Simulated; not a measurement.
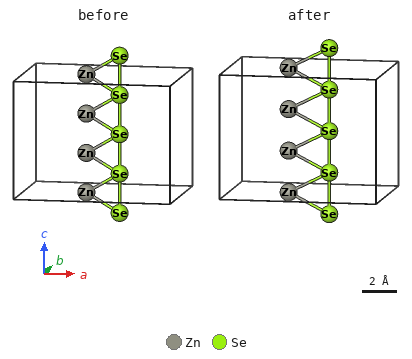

The structure of a wire of composition ZnSe before (left) and after (right) a relaxation, at one scale.

The picture is a ball-and-stick view of the 3 repeat of the cell, with the vacuum cut short, seen slightly off an axis.

Case: strip chain of atoms.

These are results of DFT PBE, scalar-relativistic, plane waves, PAW, not measurements. (plane-wave cutoff 420 eV; k-point mesh 1 × 1 × 27; occupations gaussian; smearing width 0.05 eV; collinear spin; cell relaxed at fixed a, b, alpha, beta, gamma; force threshold 0.01 eV/Å; at most 45 steps)

Q: Describe what moved and what it gained.

A: Over 12 accepted moves (15 points after the start) the energy falls by 0.641 eV per cell of the calculation. Largest force component: 2.8 eV/Å at the start, 0.00094 eV/Å at the end. The line search rejected the trial step at point 10 of the run, counted from 0. At 2 points the geometry stayed and the basis and grid were re-selected for the new cell (energy shift of 0.6 meV per cell of the calculation at most each time). The largest moves relative to the structure's centre, 0.23 Å, are those of Zn and Se atoms. By element the largest moves are Zn 0.23 Å, Se 0.23 Å. Along the periodic axis the drawn cell goes c 7.103 → 7.497 Å (+5.5 %). Among the contacts that change: Se–Zn 2.333 → 2.760 Å, Zn–Zn 2.368 → 2.499 Å, Se–Se 2.368 → 2.499 Å. Among the angles between lasting bonds that change: Zn–Se–Se 59.5° → 63.1°, Zn–Se–Se 120.5° → 116.9°. The program noted that the starting moments weren't kept.

Limits of the set-up: the k-point mesh may be coarse for a cell with partly filled bands.

The PBE cell relaxation behind this (2 atoms in its input) took 3.3 min on 2 threads of Arm Neoverse V1, with a peak memory of 0.54 GiB. Launch command: `dft run input.yaml --threads 2 --pin off --max-ram 5120MiB --backend cpu --events-out ev --progress --plain --runs-dir out`. The host was shared with other jobs. The program was a development build.
